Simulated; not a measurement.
TaTiAlC

Input

```
crystal:
  lattice:
    - [3.087818147, 0.0, 0.0]
    - [-1.5439090735, 2.6741289576, 0.0]
    - [0.0, 0.0, 13.83835]
  atoms:
    - { symbol: Ti, position: [0.66666667, 0.33333333, 0.917186] }
    - { symbol: Ti, position: [0.33333333, 0.66666667, 0.082814] }
    - { symbol: Ta, position: [0.33333333, 0.66666667, 0.409555] }
    - { symbol: Ta, position: [0.66666667, 0.33333333, 0.590445] }
    - { symbol: Al, position: [0.33333333, 0.66666667, 0.754405] }
    - { symbol: Al, position: [0.66666667, 0.33333333, 0.245595] }
    - { symbol: C, position: [0.0, 0.0, 0.5] }
    - { symbol: C, position: [0.0, 0.0, 0.0] }
basis:
  ecutwfc: 420
kpoints:
  mp_grid: { grid: [12, 12, 4] }
hamiltonian:
  xc: pbe
scf:
  occupations: { method: gaussian, width: 0.1 }
output:
  forces: true
  stress: true
  eigenvalues: true
  populations: true
  write_density: true
  write_potential: true
  elf: true
  volumetric_format: npy
```

Launched as:

```sh
dft run input.yaml --threads 1 --pin off --max-ram 2560MiB --backend cpu --events-out ev --progress --plain --runs-dir out
```

Below, planes, directions and counts refer to the conventional cell (a = 3.09 Å, b = 3.09 Å, c = 13.84 Å, α = 90.00°, β = 90.00°, γ = 120.00°).

Space group P-3m1; a cell that goes back to a database of computed crystals (as listed there, or changed since), not necessarily the ambient phase; computed without spin polarisation.

All numbers below come from an electronic-structure code, DFT PBE, scalar-relativistic, plane waves, PAW.

The density is the valence pseudo-density of a PAW calculation; it isn't the true density close to the nuclei.

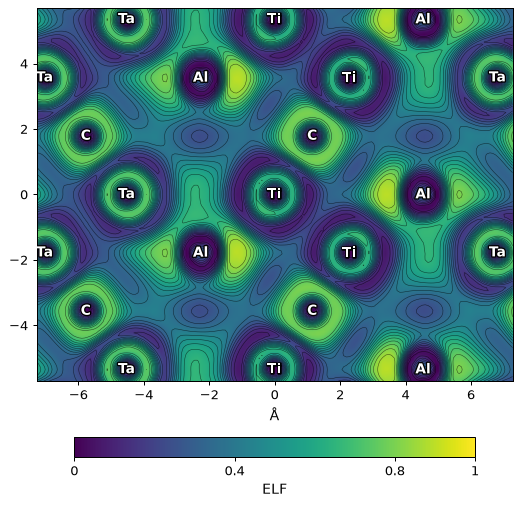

Figure 1. ELF on the (110) plane of the conventional cell.

Q: Describe what can be read from this map.

A: Atoms in the plane: Ti, Ta, Al and C.
Ti–C (2.12 Å): the ELF peaks at about 0.80 in the valence shell of C, 0.7 Å from its nucleus, and is about 0.25 at the midpoint.
Ta–C (2.18 Å): the ELF peaks at about 0.75 in the valence shell of C, 0.7 Å from its nucleus, and is about 0.25 at the midpoint.
Ti–Al (2.87 Å): the ELF is about 0.45 at the midpoint.
Ta–Al (2.89 Å): the ELF is about 0.40 at the midpoint.
Ti–Ti (2.90 Å): the ELF is about 0.20 at the midpoint: no shared electron pair shows on this line.
The features right at Ti and Ta lie inside the PAW spheres, where the map follows smoothed inner orbitals and isn't to be read closely.

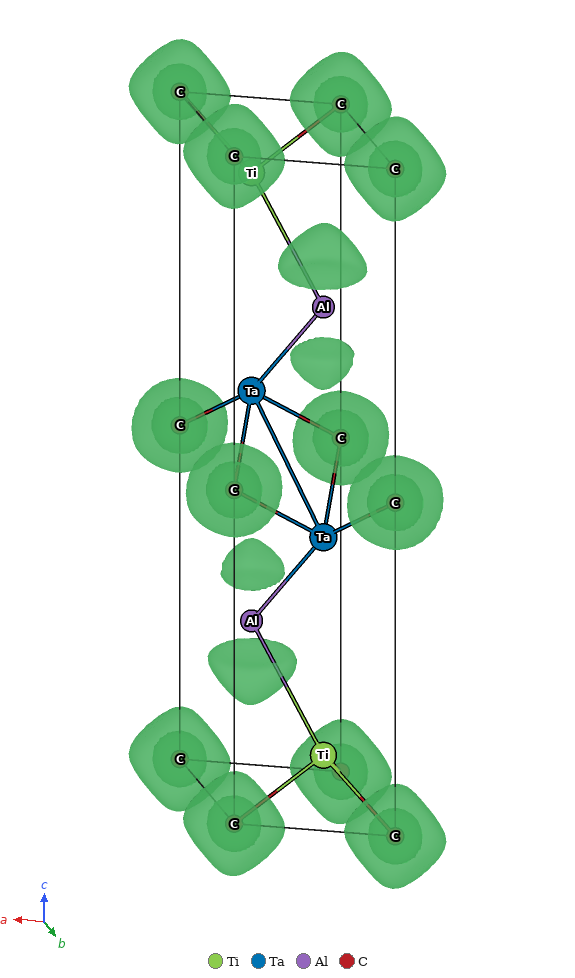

Figure 2. Isosurface of the ELF at 0.7 (green), seen at an oblique angle. Core shells and regions of very low density are left out. Sticks mark near contacts.

Q: Describe the localisation domains.

A: The ELF exceeds this value in two regions wrapped around C (the valence shell of each) and four pockets between the atoms, centred on no nucleus (multi-centre or interstitial), counted in one cell of 8 atoms. Regions shared between cells count once.

Q: Does the calculation give a band gap?

A: It is metallic or semimetallic at this level of theory: no gap opens.

Run time: the PBE single point behind this (8 atoms in its input) took 48 s of wall time on one thread of Intel Xeon at 2.5 GHz (Skylake/Cascade Lake), with a peak memory of 0.55 GiB. The host was shared with other jobs. The program was a development build.
